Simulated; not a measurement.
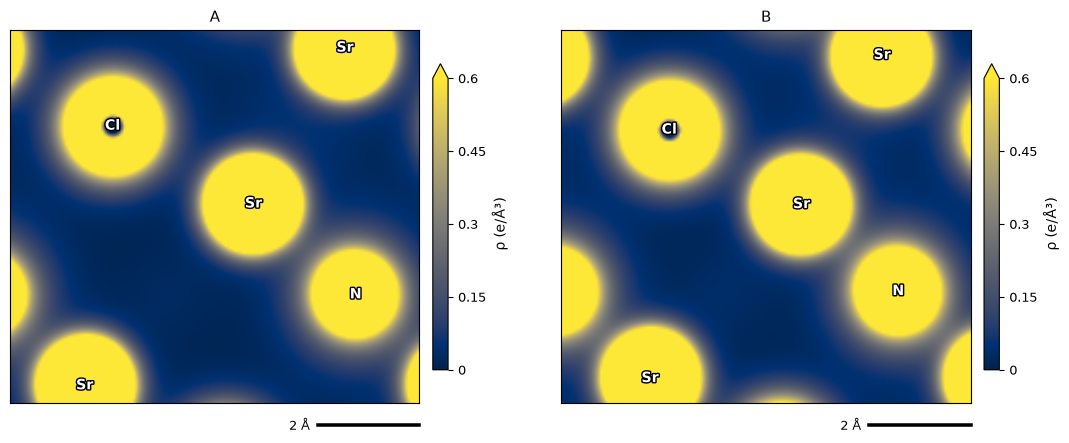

Sr$_{2}$NCl. The valence charge density (pseudo) of two cells that differ in size and shape, on the (101̄) plane of each (indices in the axes of the calculation cell), at one length scale and on one colour scale: A has 24.7 Å³ an atom and B 21.0.

Space group R-3m.

All numbers below come from an electronic-structure code, DFT r2SCAN, scalar-relativistic, plane waves, PAW.

What does the compression do to the bonding and the properties?

Answer. From the larger cell to the smaller, the shortest Sr–Cl contact goes from 3.17 to 2.99 Å, and the density at its midpoint from 0.1 to 0.14 e/Å³; Sr–N goes from 2.69 to 2.56 Å, and the density at its midpoint from 0.21 to 0.27 e/Å³; the pressure goes from −3.6 to 6 GPa; the Kohn–Sham gap goes from 2.1 eV to 1.9 eV.

Of two timed runs behind this (r2SCAN single point; inputs of 4 atoms), the shorter took 60 s of wall time and the longer 76 s, on one thread of Arm Neoverse V1. The hosts were shared, so the times are rough. The program was a development build.
